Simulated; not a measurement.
# What a change does: geometry relaxation on Li$_{3}$P

System: Li$_{3}$P (P6₃/mmc, 8 atoms in the cell).
Method of run 1: DFT with r2SCAN, PAW plane waves, no spin polarisation.

The structure derives from an entry of the Crystallography Open Database. Text and figures count atoms from 1; the logs count them from 0 in places.

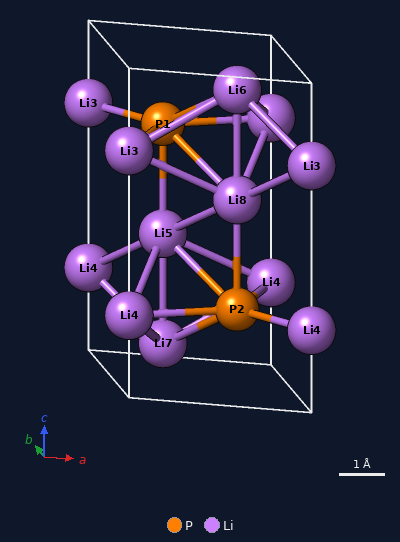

Fig. 1: The structure as given in the input (ball-and-stick view of the reduced cell, seen slightly off an axis; atoms are numbered from 1 in the order of the input).

### Input file, run 1
```yaml
crystal:
  lattice:
    - [2.136688, 3.700849, 0.0]
    - [-2.136688, 3.700849, 0.0]
    - [0.0, 0.0, 7.595664]
  atoms:
    - { symbol: P, position: [0.3333, 0.3334, 0.25] }
    - { symbol: P, position: [0.6666, 0.6667, 0.75] }
    - { symbol: Li, position: [0.0, 0.0, 0.25] }
    - { symbol: Li, position: [0.0, 0.0, 0.75] }
    - { symbol: Li, position: [0.3333, 0.3334, 0.583] }
    - { symbol: Li, position: [0.6666, 0.6667, 0.083] }
    - { symbol: Li, position: [0.3333, 0.3334, 0.917] }
    - { symbol: Li, position: [0.6667, 0.6667, 0.417] }
  symmetry: { tolerance: 0.0003 }
kpoints:
  mp_grid: { grid: [5, 5, 3], shift: [0, 0, 0] }
magnetization:
  spin_polarized: false
scf:
  occupations: { method: gaussian, width: 0.0295 }
hamiltonian:
  pseudopotentials: { kind: paw }
  xc: r2scan
basis:
  ecutwfc: 500
output:
  forces: true
  stress: true
  eigenvalues: true
  write_density: true
  write_potential: true
  elf: true
  volumetric_format: npy
relax:
  max_steps: 40
  cell: {}
```

Launched with:
```bash
dft run input.yaml --threads 1 --pin off --max-ram 2560MiB --backend cpu --events-out ev --progress --plain --runs-dir out
```

Hardware: 1 thread of Arm Neoverse V2, 24 GiB of memory available, shared host.

### Output, shortened to warnings, some set-up lines, iterations and results (run 1)
```
Warning: the atoms were moved onto the symmetric positions of the space group found under crystal.symmetry.tolerance 3.0e-4 (fractional; no operation is sought that the atoms, as they stand in a round, miss by more than twice it, and no atom is moved by as much as it), and the run uses the moved positions. Before a round's move an operation carried an atom to 4.81e-4 Å from where it should land, …
Basis set: ecut = 500 eV, 3045 PW (Γ), exchange–correlation on 128×128×240 points (64 copies of the dense FFT grid, shifted against one another)
Symmetry: 24 space group operations
k-points: 10 of 75
Initial density: superposition of atomic densities (neutral atoms: chi_scale 0, normalization atom), corrected by the library's trained network
[...]
SCF iter   1: F=—  HF=-2755.341991 eV  |F-HF|=—  |Δ(HF+E_count)|=         —  Δρ=3.17e-3  dr2=9.05e-3  dr2_τ=1.31e-2  ethr=1.77e-3  ⟨swp⟩=7.1  Hψ=1302  notcnv=0
SCF iter   2: F=—  HF=-2755.501698 eV  |F-HF|=—  |Δ(HF+E_count)|=   1.60e-1  Δρ=2.26e-3  dr2=8.65e-3  dr2_τ=7.16e-5  ethr=3.23e-5  ⟨swp⟩=3.0  Hψ=563  notcnv=0  defer=23
SCF iter   3: F=—  HF=-2755.503256 eV  |F-HF|=—  |Δ(HF+E_count)|=   1.56e-3  Δρ=6.37e-4  dr2=4.14e-4  dr2_τ=4.29e-5  ethr=3.09e-5  ⟨swp⟩=2.0  Hψ=327  notcnv=0  defer=23
SCF iter   4: F=—  HF=-2755.503364 eV  |F-HF|=—  |Δ(HF+E_count)|=   1.08e-4  Δρ=1.32e-4  dr2=2.17e-5  dr2_τ=1.67e-6  ethr=1.48e-6  ⟨swp⟩=2.2  Hψ=260  notcnv=0  defer=23
SCF iter   5: F=—  HF=-2755.503389 eV  |F-HF|=—  |Δ(HF+E_count)|=   2.45e-5  Δρ=3.09e-5  dr2=1.75e-6  dr2_τ=2.88e-8  ethr=7.74e-8  ⟨swp⟩=2.0  Hψ=272  notcnv=0  defer=23
[... 19 lines ...]
SCF iter   2: F=—  HF=-2755.514933 eV  |F-HF|=—  |Δ(HF+E_count)|=   5.51e-8  Δρ=4.74e-6  dr2=3.19e-9  dr2_τ=5.37e-9  ethr=3.05e-11  ⟨swp⟩=3.0  Hψ=411  notcnv=0
SCF iter   3: F=—  HF=-2755.514933 eV  |F-HF|=—  |Δ(HF+E_count)|=   5.07e-8  Δρ=5.94e-7  dr2=1.00e-10  dr2_τ=6.56e-11  ethr=1.14e-11  ⟨swp⟩=2.1  Hψ=332  notcnv=0
SCF iter   4: F=-2755.514933 eV  HF=-2755.514933 eV  |F-HF|=8.64e-12  |Δ(HF+E_count)|=  7.93e-10  Δρ=9.59e-8  dr2=1.02e-11  dr2_τ=1.20e-12  ethr=1.00e-12  ⟨swp⟩=8.4  Hψ=1132  …
SCF 4 converged in 4 iterations: F = -2755.514933 eV  dr2 = 1.02e-11
relax step   4: F+E_penalty+E_count = -2755.51493287 eV  Δ(F+E_penalty+E_count) = +1.878e-4 eV  max|allowed force component| = 1.812e-4 eV/Å  Δτ_max = 0.0000 Å  P = +0.007 …
basis re-selected at this cell: Δ(F+E_penalty+E_count) = +1.878e-4 eV, ΔP = +0.000 GPa vs the last step (what re-selecting the basis moved, of the pressure what is left beyond the Pulay correction that the steps carried, after the strain that the cell walked since its last selection, with what the …
SCF converged after 4 iterations
Free energy (F): -2755.514933 eV
Harris-Foulkes:  -2755.514933 eV  (|F-HF|=8.64e-12)
Internal energy: -2755.514933 eV  (E = F + TS)
E sigma→0 (E₀):  -2755.514933 eV
Fermi energy:    3.957062 eV
--- Per-component energies (eV) ---
  E_band       = -529.236180
  E_kinetic    = 274.795890
  E_local      = -841.529900  (includes V_loc(G=0)·N_el)
  E_nonlocal   = -132.742493
  E_hartree    = 246.652291
  E_xc         = -182.124097
  E_vxc        = -222.692602  (∫ρ·V_xc dr)
  E_paw        = -1282.724680  (= ΣΔE_a)
  E_vpaw       = -111.415388  (= ΣTr[D̂ρ^β])
  E_aug_tail   = -0.000604  (compensation charges beyond the density's cutoff)
  E_vtau       = 11.044371  (kinetic-family band-sum trace: ∫τ·v_τ [+ j·A + Jᵃ·Aᵃ] dr)
  E_ewald      = -837.659655
  E_core_change = -0.181684  (= ΣΔE_core)
  E_smearing   = -0.000000  (= −TS)
  E_closure    = 0.000000  (closes the sum)
  Σ components = -2755.514933   (vs F -2755.514933, Δ=0.00e0)
--- Forces (eV/Å), atoms counted from 1 ---
  atom   1  P      0.00000000     0.00000000    -0.00000000
  atom   2  P     -0.00000000    -0.00000000     0.00000000
  atom   3  Li     0.00000000     0.00000000    -0.00000000
  atom   4  Li    -0.00000000    -0.00000000     0.00000000
  atom   5  Li     0.00000000     0.00000000    -0.00018119
  atom   6  Li    -0.00000000    -0.00000000    -0.00018119
  atom   7  Li    -0.00000000     0.00000000     0.00018119
  atom   8  Li    -0.00000000    -0.00000000     0.00018119
  max |Σ_I F_I| component: 1.85e-17 eV/Å
--- Stress (GPa, compression-positive) ---
        0.006083      -0.000000      -0.000000
       -0.000000       0.006083      -0.000000
       -0.000000      -0.000000       0.009140
  P = ⅓ Tr σ = 0.0071 GPa (0.071 kbar)
--- Relaxed structure (3 steps of the walk, 3 accepted, 1 SCFs on fresh bases) ---
  F+E_penalty+E_count = -2755.51493287 eV   max|allowed force component| = 1.812e-4 eV/Å   (the final SCF, on the basis selected at the relaxed cell)
  cell:  # Å, volume = 117.0095 Å³
[...]
```

The input of run 2 differs as follows (lines with − go, lines with + come):
```diff
+  algorithm: density_mixing
+  dispersion: d4
```

What does this change do to the results?

The total energies belong to different models, so their difference says nothing on which is more stable or more accurate. The volume per atom goes from 14.63 to 14.49 Å³. The number of SCF iterations is the same.

### Output, shortened to warnings, some set-up lines, iterations and results (run 2)
```
Warning: the atoms were moved onto the symmetric positions of the space group found under crystal.symmetry.tolerance 3.0e-4 (fractional; no operation is sought that the atoms, as they stand in a round, miss by more than twice it, and no atom is moved by as much as it), and the run uses the moved positions. Before a round's move an operation carried an atom to 4.81e-4 Å from where it should land, …
Basis set: ecut = 500 eV, 3045 PW (Γ), exchange–correlation on 128×128×240 points (64 copies of the dense FFT grid, shifted against one another)
Symmetry: 24 space group operations
k-points: 10 of 75
Initial density: superposition of atomic densities (neutral atoms: chi_scale 0, normalization atom), corrected by the library's trained network
[...]
SCF iter   1: F=—  HF=-2755.619255 eV  |F-HF|=—  |Δ(HF+E_count)|=         —  Δρ=3.17e-3  dr2=9.05e-3  dr2_τ=1.31e-2  ethr=1.77e-3  ⟨swp⟩=7.1  Hψ=1302  notcnv=0
SCF iter   2: F=—  HF=-2755.778961 eV  |F-HF|=—  |Δ(HF+E_count)|=   1.60e-1  Δρ=2.26e-3  dr2=8.65e-3  dr2_τ=7.16e-5  ethr=3.23e-5  ⟨swp⟩=3.0  Hψ=563  notcnv=0  defer=23
SCF iter   3: F=—  HF=-2755.780519 eV  |F-HF|=—  |Δ(HF+E_count)|=   1.56e-3  Δρ=6.37e-4  dr2=4.14e-4  dr2_τ=4.29e-5  ethr=3.09e-5  ⟨swp⟩=2.0  Hψ=327  notcnv=0  defer=23
SCF iter   4: F=—  HF=-2755.780627 eV  |F-HF|=—  |Δ(HF+E_count)|=   1.08e-4  Δρ=1.32e-4  dr2=2.17e-5  dr2_τ=1.67e-6  ethr=1.48e-6  ⟨swp⟩=2.2  Hψ=260  notcnv=0  defer=23
SCF iter   5: F=—  HF=-2755.780652 eV  |F-HF|=—  |Δ(HF+E_count)|=   2.45e-5  Δρ=3.09e-5  dr2=1.75e-6  dr2_τ=2.88e-8  ethr=7.74e-8  ⟨swp⟩=2.0  Hψ=272  notcnv=0  defer=23
[... 19 lines ...]
SCF iter   2: F=—  HF=-2755.800601 eV  |F-HF|=—  |Δ(HF+E_count)|=   1.49e-6  Δρ=6.30e-6  dr2=7.11e-9  dr2_τ=9.65e-9  ethr=5.50e-11  ⟨swp⟩=3.0  Hψ=403  notcnv=0
SCF iter   3: F=—  HF=-2755.800601 eV  |F-HF|=—  |Δ(HF+E_count)|=   8.75e-8  Δρ=1.08e-6  dr2=3.45e-10  dr2_τ=2.60e-10  ethr=2.54e-11  ⟨swp⟩=3.0  Hψ=371  notcnv=0
SCF iter   4: F=-2755.800601 eV  HF=-2755.800601 eV  |F-HF|=2.46e-11  |Δ(HF+E_count)|=   2.56e-9  Δρ=1.51e-7  dr2=3.37e-11  dr2_τ=2.79e-12  ethr=1.00e-12  ⟨swp⟩=8.4  Hψ=1140  …
SCF 4 converged in 4 iterations: F = -2755.800601 eV  dr2 = 3.37e-11
relax step   4: F+E_penalty+E_count = -2755.80060079 eV  Δ(F+E_penalty+E_count) = +2.540e-4 eV  max|allowed force component| = 5.217e-5 eV/Å  Δτ_max = 0.0000 Å  P = +0.010 …
basis re-selected at this cell: Δ(F+E_penalty+E_count) = +2.540e-4 eV, ΔP = +0.000 GPa vs the last step (what re-selecting the basis moved, of the pressure what is left beyond the Pulay correction that the steps carried, after the strain that the cell walked since its last selection, with what the …
SCF converged after 4 iterations
Free energy (F): -2755.800601 eV
Harris-Foulkes:  -2755.800601 eV  (|F-HF|=2.46e-11)
Internal energy: -2755.800601 eV  (E = F + TS)
E sigma→0 (E₀):  -2755.800601 eV
Fermi energy:    4.011902 eV
--- Per-component energies (eV) ---
  E_band       = -527.606729
  E_kinetic    = 275.312271
  E_local      = -838.428716  (includes V_loc(G=0)·N_el)
  E_nonlocal   = -132.645853
  E_hartree    = 245.763108
  E_xc         = -182.335716
  E_vxc        = -222.975063  (∫ρ·V_xc dr)
  E_paw        = -1282.750715  (= ΣΔE_a)
  E_vpaw       = -111.435485  (= ΣTr[D̂ρ^β])
  E_aug_tail   = -0.000605  (compensation charges beyond the density's cutoff)
  E_vtau       = 11.040585  (kinetic-family band-sum trace: ∫τ·v_τ [+ j·A + Jᵃ·Aᵃ] dr)
  E_ewald      = -840.245679
  E_disp       = -0.287010  (pairwise vdW)
  E_core_change = -0.181684  (= ΣΔE_core)
  E_smearing   = -0.000000  (= −TS)
  E_closure    = 0.000000  (closes the sum)
  Σ components = -2755.800601   (vs F -2755.800601, Δ=0.00e0)
--- Forces (eV/Å), atoms counted from 1 ---
  atom   1  P      0.00000000    -0.00000000     0.00000000
  atom   2  P     -0.00000000     0.00000000    -0.00000000
  atom   3  Li     0.00000000    -0.00000000     0.00000000
  atom   4  Li     0.00000000     0.00000000    -0.00000000
  atom   5  Li     0.00000000    -0.00000000    -0.00005217
  atom   6  Li    -0.00000000     0.00000000    -0.00005217
  atom   7  Li     0.00000000    -0.00000000     0.00005217
  atom   8  Li     0.00000000     0.00000000     0.00005217
  max |Σ_I F_I| component: 1.85e-17 eV/Å
--- Stress (GPa, compression-positive) ---
        0.011031      -0.000000      -0.000000
        0.000000       0.011031      -0.000000
       -0.000000      -0.000000       0.007553
  P = ⅓ Tr σ = 0.0099 GPa (0.099 kbar)
--- Relaxed structure (3 steps of the walk, 3 accepted, 1 SCFs on fresh bases) ---
  F+E_penalty+E_count = -2755.80060079 eV   max|allowed force component| = 5.217e-5 eV/Å   (the final SCF, on the basis selected at the relaxed cell)
[...]
```

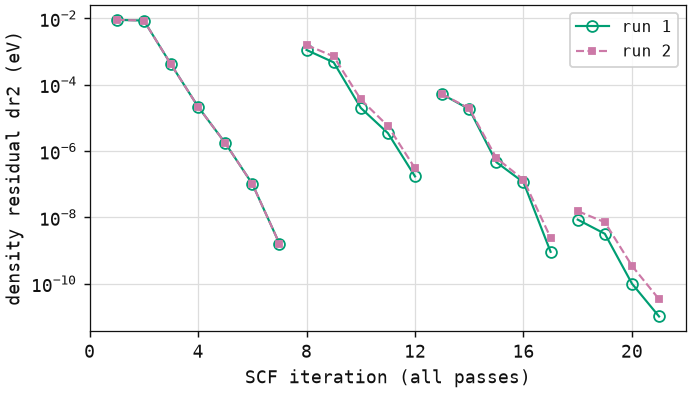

Fig. 2: Convergence of the two runs: density residual dr2 against the SCF iteration. A break in a curve parts two SCF passes. Run 1 takes 21 iterations in all, and run 2 takes 21.

### The two runs side by side

```tsv
quantity	run 1	run 2
outcome	converged	converged
free energy per atom (eV)	−344.4394	−344.4751
gap on the mesh (eV)	1.48	1.47
pressure (GPa)	0.01	0.01
volume per atom (Å³)	14.63	14.49
largest force (eV/Å)	0.000	0.000
SCF iterations	21	21
irreducible k-points	10	10
wall time (shared host)	21 s	21 s
```

For both runs: Warnings: the structure was made exactly symmetric.
